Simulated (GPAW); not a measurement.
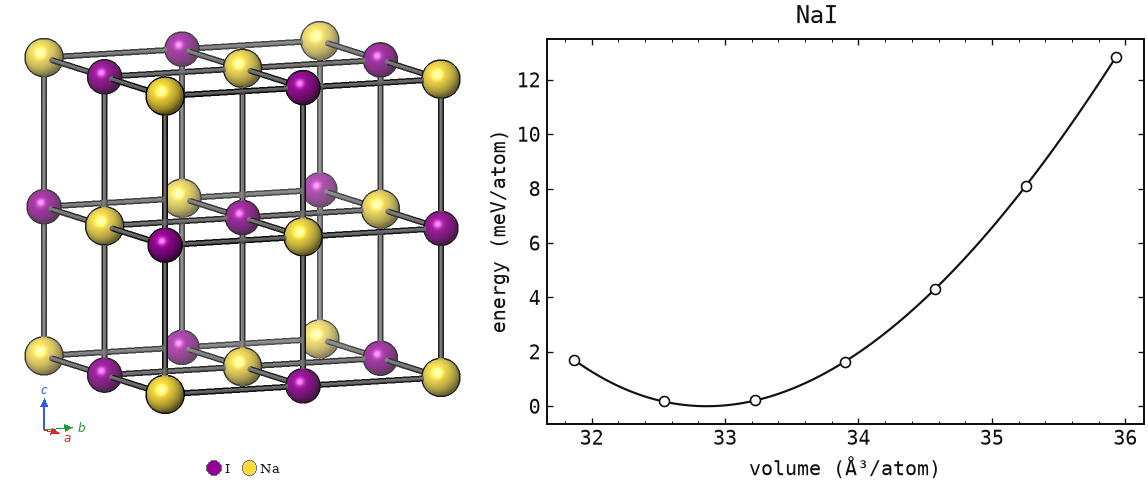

The plot gives the computed energy against volume for NaI, space group Fm-3m (No. 225). The conventional cell is drawn beside the plot.

Structure:
```yaml
crystal:
  lattice:
    - [0.00000, 3.23640, 3.23640]
    - [3.23640, 0.00000, 3.23640]
    - [3.23640, 3.23640, 0.00000]
  atoms:
    - { symbol: I, position: [0.50000, 0.50000, 0.50000] }
    - { symbol: Na, position: [0.00000, 0.00000, 0.00000] }
```

Calculation (GPAW 26.7.0): PAW DFT in plane waves, on a grid or in atomic orbitals, no spin polarisation; energies at scaled volumes of the given cell, shape and fractions fixed, counted from the fit's minimum, third-order Birch-Murnaghan fit. Level: PBEsol.

- k mesh: 7×7×7
- occupations: Fermi–Dirac
- smearing width: 0.05 eV
- potentials: PAW data sets made by gpaw setup for the functional
- wave cutoff: 800 eV
- program settings: basis pw

This calculation gives: equilibrium volume 32.86 Å³/atom and bulk modulus 17.1 GPa.

Now the level changes from PBEsol to PBE. The second calculation uses k mesh 6×6×6. Predict the effect.

The equilibrium volume rises from 32.86 to 34.84 Å³/atom (+6.0 %) and the bulk modulus falls from 17.1 to 15.0 GPa (−12 %).

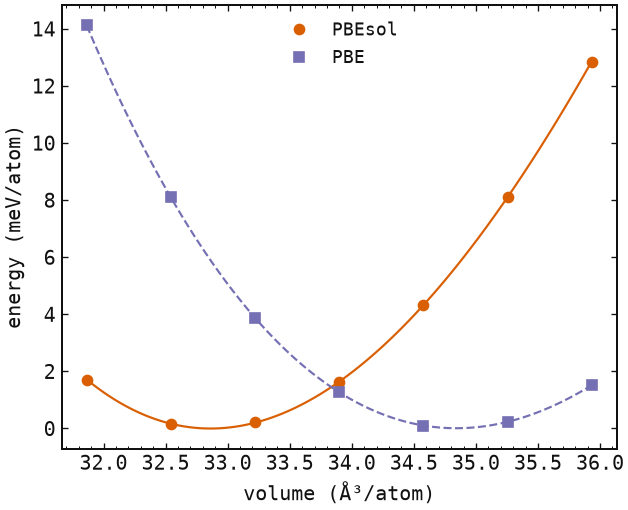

The two results together.

V0 and the bulk modulus come from third-order Birch–Murnaghan fits.

Wall-clock times with 2 atoms in the input: PBE equation of state, 32 s on one thread of AMD EPYC 9R45 (Zen 5); PBEsol equation of state, 2.3 min on one thread of Intel Xeon Platinum 8259CL (Skylake/Cascade Lake). Each time covers all that its run computed. The hosts were shared with other jobs, which can slow a run.
